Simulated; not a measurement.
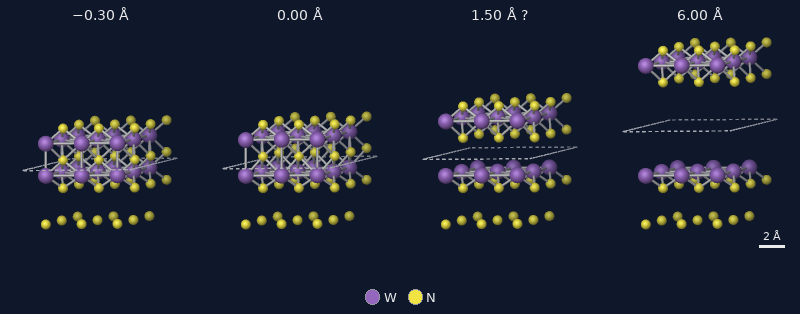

A crystal of W$_{2}$N$_{3}$ (P6_3/mmc): the crystal is pulled apart rigidly along the normal of the (0 0 1) plane of the conventional cell, at a cut between a plane of W below and one of N above, 1.45 Å apart. One cut stands in each cell, which starts 15.9 Å high; nothing is relaxed, and the dashed outline marks the cut. A ball-and-stick model of the layers on both sides of the cut, seen from the side, nearly along the cut plane.

Theory: DFT PBEsol, scalar-relativistic, plane waves, PAW. Set-up: plane-wave cutoff 420 eV; k-point mesh 15 × 15 × 3; occupations gaussian; smearing width 0.15 eV; no spin polarisation. Energies (free energies at the smearing named) are counted from the relaxed crystal.

| opening (Å) | ΔE per area (J/m²) |
| --- | --- |
| −0.30 | 2.3 |
| −0.15 | 0.5 |
| 0.00 | 0.0 |
| 0.25 | 0.9 |
| 0.50 | 2.7 |
| 0.75 | 4.7 |
| 1.00 | 6.4 |
| 1.50 | ? |
| 2.00 | 9.5 |
| 3.00 | 10.1 |
| 4.50 | 10.3 |
| 6.00 | 10.4 |

Estimate the missing energy from the other rows, and compare with the calculation.

Answer. A straight line between the two neighbours gives 8.0 J/m². A cubic through the four nearest rows (0.75, 1.00, 2.00, 3.00) gives, with Lagrange weights, (−0.5333)(4.7) + (1.1250)(6.4) + (0.4500)(9.5) + (−0.0417)(10.1) = 8.5 J/m². The calculation gives 8.5 J/m², so the cubic is right to the digits shown and the straight line 0.5 J/m² too low, as the curve bends downwards here.

The whole profile:

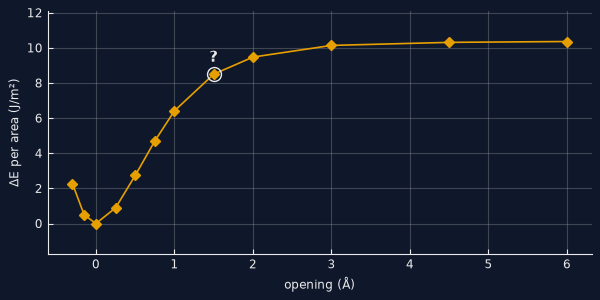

Limits of the set-up: without a dispersion correction the spacing of layers or molecules that only dispersion holds together is unreliable.

Cost: 12 of the runs behind this (PBEsol single point; inputs of 10 atoms) needed 9.6 to 29 s of wall time each (median 18 s), on 2 threads of Intel Xeon at 2.8 GHz (Skylake/Cascade Lake). Launch command: `dft run input.yaml --threads 2 --pin off --max-ram 5120MiB --backend cpu --events-out ev --progress --plain --runs-dir out`. The hosts were shared, and the program was a development build.
